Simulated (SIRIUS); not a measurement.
# TiMo (Cmmm) in SIRIUS: notebook

One crystal, TiMo, is run at these levels: PBE; tasks: single point.

Everything below comes from runs of SIRIUS 7.12.0. Logs are shortened: lines on timing, memory, paths and dates and some standing lists are left out, and cuts for length are marked. The log counts tension as positive stress, the text compression.

**1. Starting point**

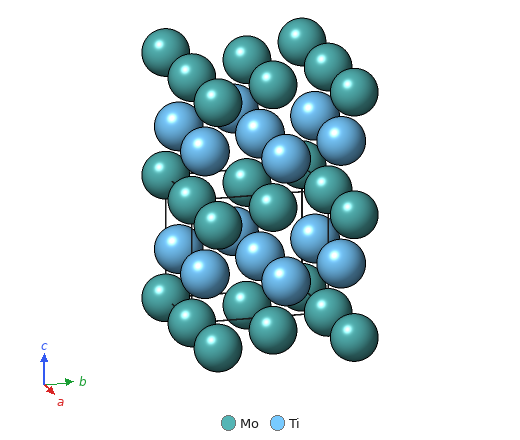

The structure, seen slightly off an axis (molybdenum teal, titanium blue).

The cell comes from a database or a generator and needn't be the stable form of this composition.

**2. Single point, PBE**

Contents of sirius.json:

```json
{
  "control": {
    "processing_unit": "cpu",
    "std_evp_solver_name": "lapack",
    "gen_evp_solver_name": "lapack",
    "verbosity": 2,
    "print_forces": true,
    "ortho_rf": true,
    "use_second_variation": true,
    "rmt_max": 3.0,
    "num_bands_to_print": 24,
    "save_wf": true
  },
  "parameters": {
    "electronic_structure_method": "full_potential_lapwlo",
    "xc_functionals": ["XC_GGA_X_PBE", "XC_GGA_C_PBE"],
    "core_relativity": "dirac",
    "valence_relativity": "iora",
    "num_fv_states": 24,
    "smearing": "fermi_dirac",
    "smearing_width": 0.0003674932,
    "pw_cutoff": 20,
    "gk_cutoff": 3.68,
    "lmax_apw": 11,
    "lmax_rho": 8,
    "lmax_pot": 8,
    "num_mag_dims": 0,
    "auto_rmt": 0,
    "ngridk": [10, 10, 6],
    "shiftk": [0, 0, 0],
    "num_dft_iter": 80,
    "energy_tol": 1e-07,
    "density_tol": 1e-05,
    "use_symmetry": true
  },
  "settings": {"tol_ne": 1e-10},
  "iterative_solver": {"type": "exact"},
  "mixer": {"type": "anderson", "beta": 0.5, "max_history": 8},
  "unit_cell": {
    "lattice_vectors": [[3.0114146399, -4.460552715, 0.0], [3.0114146399, 4.460552715, 0.0], [0.0, 0.0, 8.0326994735]],
    "atom_types": ["Mo", "Ti"],
    "atom_files": {"Mo": "Mo.json", "Ti": "Ti.json"},
    "atoms": {"Mo": [[0.0, 0.0, 0.0]], "Ti": [[0.5, 0.5, 0.5]]}
  }
}
```

Contents of Mo.json:

```json
{
  "name": "molybdenum",
  "symbol": "Mo",
  "number": 42,
  "mass": 95.96,
  "rmin": 1e-06,
  "rmt": 2.54,
  "nrmt": 800,
  "rinf": 17.03,
  "core": "1s2s2p3s3p3d",
  "valence": [
    {"basis": [{"enu": 0.16, "dme": 0, "n": 0, "auto": 0}, {"enu": 0.16, "dme": 1, "n": 0, "auto": 0}]},
    {"l": 0, "n": 1, "basis": [{"enu": 0.26, "dme": 0, "n": 0, "auto": 0}]},
    {"l": 1, "n": 2, "basis": [{"enu": 0.26, "dme": 0, "n": 0, "auto": 0}]},
    {"l": 2, "n": 3, "basis": [{"enu": 0.26, "dme": 0, "n": 0, "auto": 0}]},
    {"l": 3, "n": 4, "basis": [{"enu": 0.26, "dme": 0, "n": 0, "auto": 0}]}
  ],
  "lo": [
    {"l": 0, "basis": [{"enu": 0.26, "dme": 0, "n": 0, "auto": 0}, {"enu": 0.26, "dme": 1, "n": 0, "auto": 0}]},
    {
      "l": 0,
      "basis": [{"enu": -1.9559, "dme": 0, "n": 4, "auto": 1}, {"enu": -1.9559, "dme": 1, "n": 4, "auto": 1}]
    },
    {
      "l": 0,
      "basis": [{"enu": -1.9559, "dme": 1, "n": 4, "auto": 1}, {"enu": 0.26, "dme": 0, "n": 0, "auto": 0}]
    },
    {"l": 0, "basis": [{"enu": 0.26, "dme": 0, "n": 0, "auto": 0}, {"enu": 2.74, "dme": 0, "n": 0, "auto": 0}]},
    {"l": 1, "basis": [{"enu": 0.26, "dme": 0, "n": 0, "auto": 0}, {"enu": 0.26, "dme": 1, "n": 0, "auto": 0}]},
    {
      "l": 1,
      "basis": [{"enu": -1.0113, "dme": 0, "n": 4, "auto": 1}, {"enu": -1.0113, "dme": 1, "n": 4, "auto": 1}]
    },
    {
      "l": 1,
      "basis": [{"enu": -1.0113, "dme": 1, "n": 4, "auto": 1}, {"enu": 0.26, "dme": 0, "n": 0, "auto": 0}]
    },
    {"l": 1, "basis": [{"enu": 0.26, "dme": 0, "n": 0, "auto": 0}, {"enu": 3.112, "dme": 0, "n": 0, "auto": 0}]},
    {"l": 2, "basis": [{"enu": 0.26, "dme": 0, "n": 0, "auto": 0}, {"enu": 0.26, "dme": 1, "n": 0, "auto": 0}]},
    {"l": 2, "basis": [{"enu": 0.26, "dme": 1, "n": 0, "auto": 0}, {"enu": 0.26, "dme": 2, "n": 0, "auto": 0}]},
    {"l": 2, "basis": [{"enu": 0.26, "dme": 0, "n": 0, "auto": 0}, {"enu": 2.678, "dme": 0, "n": 0, "auto": 0}]},
    {"l": 3, "basis": [{"enu": 0.26, "dme": 0, "n": 0, "auto": 0}, {"enu": 0.26, "dme": 1, "n": 0, "auto": 0}]},
    {"l": 3, "basis": [{"enu": 0.26, "dme": 0, "n": 0, "auto": 0}, {"enu": 2.957, "dme": 0, "n": 0, "auto": 0}]}
  ],
  "free_atom": [... radial grid and density of the free atom, the start of the SCF ...]
}
```

Contents of Ti.json:

```json
{
  "name": "titanium",
  "symbol": "Ti",
  "number": 22,
  "mass": 47.867,
  "rmin": 1e-06,
  "rmt": 2.39,
  "nrmt": 800,
  "rinf": 17.51,
  "core": "1s2s2p",
  "valence": [
    {"basis": [{"enu": 0.16, "dme": 0, "n": 0, "auto": 0}, {"enu": 0.16, "dme": 1, "n": 0, "auto": 0}]},
    {"l": 0, "n": 1, "basis": [{"enu": 0.26, "dme": 0, "n": 0, "auto": 0}]},
    {"l": 1, "n": 2, "basis": [{"enu": 0.26, "dme": 0, "n": 0, "auto": 0}]},
    {"l": 2, "n": 3, "basis": [{"enu": 0.26, "dme": 0, "n": 0, "auto": 0}]},
    {"l": 3, "n": 4, "basis": [{"enu": 0.26, "dme": 0, "n": 0, "auto": 0}]}
  ],
  "lo": [
    {"l": 0, "basis": [{"enu": 0.26, "dme": 0, "n": 0, "auto": 0}, {"enu": 0.26, "dme": 1, "n": 0, "auto": 0}]},
    {
      "l": 0,
      "basis": [{"enu": -1.8603, "dme": 0, "n": 3, "auto": 1}, {"enu": -1.8603, "dme": 1, "n": 3, "auto": 1}]
    },
    {
      "l": 0,
      "basis": [{"enu": -1.8603, "dme": 1, "n": 3, "auto": 1}, {"enu": 0.26, "dme": 0, "n": 0, "auto": 0}]
    },
    {"l": 0, "basis": [{"enu": 0.26, "dme": 0, "n": 0, "auto": 0}, {"enu": 3.0611, "dme": 0, "n": 0, "auto": 0}]},
    {"l": 1, "basis": [{"enu": 0.26, "dme": 0, "n": 0, "auto": 0}, {"enu": 0.26, "dme": 1, "n": 0, "auto": 0}]},
    {
      "l": 1,
      "basis": [{"enu": -1.0003, "dme": 0, "n": 3, "auto": 1}, {"enu": -1.0003, "dme": 1, "n": 3, "auto": 1}]
    },
    {
      "l": 1,
      "basis": [{"enu": -1.0003, "dme": 1, "n": 3, "auto": 1}, {"enu": 0.26, "dme": 0, "n": 0, "auto": 0}]
    },
    {"l": 1, "basis": [{"enu": 0.26, "dme": 0, "n": 0, "auto": 0}, {"enu": 3.4812, "dme": 0, "n": 0, "auto": 0}]},
    {"l": 2, "basis": [{"enu": 0.26, "dme": 0, "n": 0, "auto": 0}, {"enu": 0.26, "dme": 1, "n": 0, "auto": 0}]},
    {"l": 2, "basis": [{"enu": 0.26, "dme": 1, "n": 0, "auto": 0}, {"enu": 0.26, "dme": 2, "n": 0, "auto": 0}]},
    {"l": 2, "basis": [{"enu": 0.26, "dme": 0, "n": 0, "auto": 0}, {"enu": 2.991, "dme": 0, "n": 0, "auto": 0}]},
    {"l": 3, "basis": [{"enu": 0.26, "dme": 0, "n": 0, "auto": 0}, {"enu": 0.26, "dme": 1, "n": 0, "auto": 0}]},
    {"l": 3, "basis": [{"enu": 0.26, "dme": 0, "n": 0, "auto": 0}, {"enu": 3.3062, "dme": 0, "n": 0, "auto": 0}]}
  ],
  "free_atom": [... radial grid and density of the free atom, the start of the SCF ...]
}
```

Contents of sirius_start.json:

```json
{
  "control": {
    "processing_unit": "cpu",
    "std_evp_solver_name": "lapack",
    "gen_evp_solver_name": "lapack",
    "verbosity": 1,
    "print_forces": false,
    "ortho_rf": true,
    "use_second_variation": true,
    "rmt_max": 3.0,
    "num_bands_to_print": 24,
    "save_wf": false
  },
  "parameters": {
    "electronic_structure_method": "full_potential_lapwlo",
    "xc_functionals": ["XC_LDA_X", "XC_LDA_C_PW"],
    "core_relativity": "dirac",
    "valence_relativity": "iora",
    "num_fv_states": 24,
    "smearing": "fermi_dirac",
    "smearing_width": 0.0055123983,
    "pw_cutoff": 20,
    "gk_cutoff": 2.95,
    "lmax_apw": 11,
    "lmax_rho": 8,
    "lmax_pot": 8,
    "num_mag_dims": 0,
    "auto_rmt": 0,
    "ngridk": [4, 4, 2],
    "shiftk": [0, 0, 0],
    "num_dft_iter": 30,
    "energy_tol": 0.01,
    "density_tol": 0.05,
    "use_symmetry": true
  },
  "settings": {"tol_ne": 1e-10},
  "iterative_solver": {"type": "exact"},
  "mixer": {"type": "anderson", "beta": 0.5, "max_history": 8},
  "unit_cell": {
    "lattice_vectors": [[3.0114146399, -4.460552715, 0.0], [3.0114146399, 4.460552715, 0.0], [0.0, 0.0, 8.0326994735]],
    "atom_types": ["Mo", "Ti"],
    "atom_files": {"Mo": "Mo.json", "Ti": "Ti.json"},
    "atoms": {"Mo": [[0.0, 0.0, 0.0]], "Ti": [[0.5, 0.5, 0.5]]}
  }
}
```

Potentials or basis: all-electron FP-LAPW, apw+lo standard.

The run is started by

```sh
$ OMP_NUM_THREADS=1 sirius.scf --input=sirius_start.json --output=start.json
$ OMP_NUM_THREADS=1 sirius.scf --input=sirius.json --output=output.json --task=1
```

Output:

```text
[info] SIRIUS version : 7.12.0
[info] number of MPI ranks           : 1
[info] MPI grid                      : 1 1
[info] maximum number of OMP threads : 1
[fft] FFT context for density and potential
[fft] =====================================
[fft]   plane wave cutoff                     : 20
[fft]   grid size                             : 40 40 54   total : 86400
[fft]   grid limits                           : -19 20   -19 20   -26 27
[fft]   number of G-vectors within the cutoff : 29105
[fft]   number of G-shells                    : 3998
[fft] FFT context for coarse grid
[fft] =====================================
[fft]   plane wave cutoff                     : 7.36
[fft]   grid size                             : 15 15 24   total : 5400
[fft]   grid limits                           : -7 7   -7 7   -11 12
[fft]   number of G-vectors within the cutoff : 1451
[fft]   number of G-shells                    : 234
[unit cell] lattice vectors
[unit cell]   a1 :       3.0114146399     -4.4605527150      0.0000000000
[unit cell]   a2 :       3.0114146399      4.4605527150      0.0000000000
[unit cell]   a3 :       0.0000000000      0.0000000000      8.0326994735
[unit cell] reciprocal lattice vectors
[unit cell]   b1 :       1.0432281931     -0.7043056891      0.0000000000
[unit cell]   b2 :       1.0432281931      0.7043056891     -0.0000000000
[unit cell]   b3 :      -0.0000000000      0.0000000000      0.7822009684
[unit cell] unit cell volume :       215.79965615 [a.u.^3]
[unit cell] 1/sqrt(omega)    :         0.06807296
[unit cell] MT volume        :       125.82699775 (58.31%)
[unit cell] IT volume        :        89.97265839 (41.69%)
[unit cell] number of atom types : 2
[unit cell] type id : 0 symbol : Mo mt_radius :   2.540000 num_atoms : 1
[unit cell] type id : 1 symbol : Ti mt_radius :   2.390000 num_atoms : 1
[unit cell] total number of atoms : 2
[unit cell] number of symmetry classes : 2
[unit cell] atom id  type id  class id             position                      vector_field
[unit cell] ------------------------------------------------------------------------------------------
[unit cell]      0        0        0      0.00000   0.00000   0.00000      0.00000   0.00000   0.00000
[unit cell]      1        1        1      0.50000   0.50000   0.50000      0.00000   0.00000   0.00000
[unit cell] atom id         position (Cartesian, a.u.)
[unit cell] ---------------------------------------------
[unit cell]      0       0.000000    0.000000    0.000000
[unit cell]      1       3.011415    0.000000    4.016350
[unit cell] class id : 0 atom id : 0
[... 460 lines left out ...]
[diagonalize] ik:  123   -1.828721   -1.734292   -0.896977   -0.882293   -0.879929   -0.875839   -0.865891   -0.859600    0.254491    0.264396    0.286462    0.307766    0.374388    0.388536    0.411783    0.414599    0.481568    0.535680    0.622693    0.626501    0.669926    0.746223    0.862696    0.873752
[generate_core_charge_density] atom class : 0
[generate_core_charge_density]   n,l,k : 1 0 1  energy :        -727.60985710
[generate_core_charge_density]   n,l,k : 2 0 1  energy :        -102.28913927
[generate_core_charge_density]   n,l,k : 2 1 1  energy :         -94.05629139
[generate_core_charge_density]   n,l,k : 2 1 2  energy :         -90.13994645
[generate_core_charge_density]   n,l,k : 3 0 1  energy :         -16.97089917
[generate_core_charge_density]   n,l,k : 3 1 1  energy :         -13.83844082
[generate_core_charge_density]   n,l,k : 3 1 2  energy :         -13.19360931
[generate_core_charge_density]   n,l,k : 3 2 2  energy :          -7.65786784
[generate_core_charge_density]   n,l,k : 3 2 3  energy :          -7.53577894
[generate_core_charge_density] atom class : 1
[generate_core_charge_density]   n,l,k : 1 0 1  energy :        -178.36082285
[... 34 lines left out ...]
[find] valence_eval_sum               :     -14.41500044
[find] core_eval_sum                  :   -2888.40211776
[find] kinetic energy                 :    5060.32453910
[find] enuc                           :   -5924.15235670
[find] <rho|V^{XC}>                   :    -216.22228392
[find] <rho|E^{XC}>                   :    -166.12776444
[find] <mag|B^{XC}>                   :       0.00000000
[find] <rho|V^{H}>                    :   -7746.91937338
[find] smearing (-TS)                 :      -0.00002112
[find] SCF correction                 :       0.00000135
[find] Total energy                   :   -4903.41526738 (Ha),   -9806.83053476 (Ry)
[find] Free energy (E-TS)             :   -4903.41528850 (Ha),   -9806.83057700 (Ry)
[find] band gap (eV)                  :       0.00000000
[find] Efermi                         :       0.36984150
[find] iteration : 11, RMS (target) : 2.0210e-06 (1.0000e-05) , energy difference (target) : 1.5929e-08 (1.0000e-07)
[find] converged after 12 SCF iterations!
[find] Charges and magnetic moments
[find] --------------------------------------------------------------------------------
[find] atom      charge    core leakage
[find] --------------------------------------------------------------------------------
[find]    0   40.432947    4.958092e-07
[find]    1   20.480833    6.723160e-10
[find] total core leakage    : 4.96481490e-07
[find] interstitial charge   : 3.086217
[find] total charge          : 63.999997
[find] Energy
[find] --------------------------------------------------------------------------------
[find] valence_eval_sum               :     -14.41500044
[find] core_eval_sum                  :   -2888.40211776
[find] kinetic energy                 :    5060.32453910
[find] enuc                           :   -5924.15235670
[find] <rho|V^{XC}>                   :    -216.22228392
[find] <rho|E^{XC}>                   :    -166.12776444
[find] <mag|B^{XC}>                   :       0.00000000
[find] <rho|V^{H}>                    :   -7746.91937338
[find] smearing (-TS)                 :      -0.00002112
[find] SCF correction                 :       0.00000135
[find] Total energy                   :   -4903.41526738 (Ha),   -9806.83053476 (Ry)
[find] Free energy (E-TS)             :   -4903.41528850 (Ha),   -9806.83057700 (Ry)
[find] band gap (eV)                  :       0.00000000
[find] Efermi                         :       0.36984150
[ground_state]
[ground_state] ==== total Forces in Ha/bohr =====
[ground_state] atom:    0, force:       0.0000000      0.0000000      0.0000000
[ground_state] atom:    1, force:       0.0000000      0.0000000      0.0000000
[ground_state] ==== contribution from density =====
[ground_state] atom:    0, force:       0.0000000      0.0000000      0.0000000
[ground_state] atom:    1, force:       0.0000000      0.0000000      0.0000000
[ground_state] ==== contribution from Hartree potential =====
[ground_state] atom:    0, force:       0.0000000      0.0000000      0.0000000
[ground_state] atom:    1, force:       0.0000000      0.0000000      0.0000000
[ground_state] ==== contribution from IBS =====
[ground_state] atom:    0, force:       0.0000000      0.0000000      0.0000000
[ground_state] atom:    1, force:       0.0000000      0.0000000      0.0000000
```

Run time: 2.6 min. Hardware: 1 thread of Arm Neoverse V1, shared host; peak memory 0.68 GiB.

What came out:

```yaml
Free_energy: -133428.7273 eV
Band_gap_on_the_k_mesh: none (metal or under the smearing width)
All_electrons_inside_the_program's_atomic_spheres: Mo 40.43; Ti 20.48 (radii Mo 2.54, Ti 2.39 bohr)
```

(Continued in part 2 of 3.)
